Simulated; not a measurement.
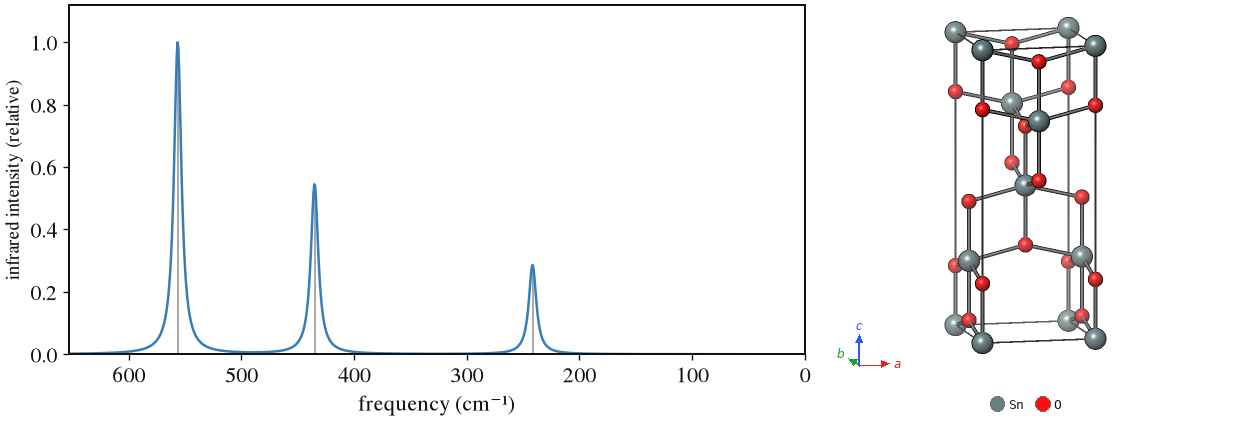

Caption: Infrared spectrum of the zone-centre phonons for SnO₂, space group I4_1/amd (No. 141). Lines are broadened by Lorentzians of 8 cm⁻¹ full width; the spectrum is scaled to its strongest line. These are zero-field (TO) frequencies; inactive modes don't show. The conventional cell is drawn beside the plot.

The strongest infrared line is at 556.4 cm⁻¹, followed by 435.0 (55 % of it) and 241.6 (29 % of it).

Method: perturbation theory at the zone centre of a relaxed insulator, optical modes (intensities summed over a level), dielectric tensors and Born charges, a negative frequency is imaginary, spin-unpolarised plane waves. Level: PBEsol.

periodic directions 3; potentials PAW; wave cutoff 420 eV; k mesh 8×8×8.

The given structure:
```
CELL_PARAMETERS angstrom
-2.00583 2.00583 5.12443
2.00583 -2.00583 5.12443
2.00583 2.00583 -5.12443
ATOMIC_POSITIONS crystal
Sn 0.75000 0.25000 0.50000
Sn 0.00000 0.00000 0.00000
O 0.79709 0.79709 0.00000
O 0.95291 0.45291 0.50000
O 0.20291 0.20291 0.00000
O 0.54709 0.04709 0.50000
```

Timing: the PBEsol phonon run behind this took 4.8 min of wall time on 4 threads of Arm Neoverse V1, with a peak memory of 2.9 GiB. Command: `dft run input.yaml --threads 4 --pin off --max-ram 5529MiB --backend cpu --events-out ev --progress --plain --runs-dir out`. The host was shared, so the time is rough. The program was a development build.
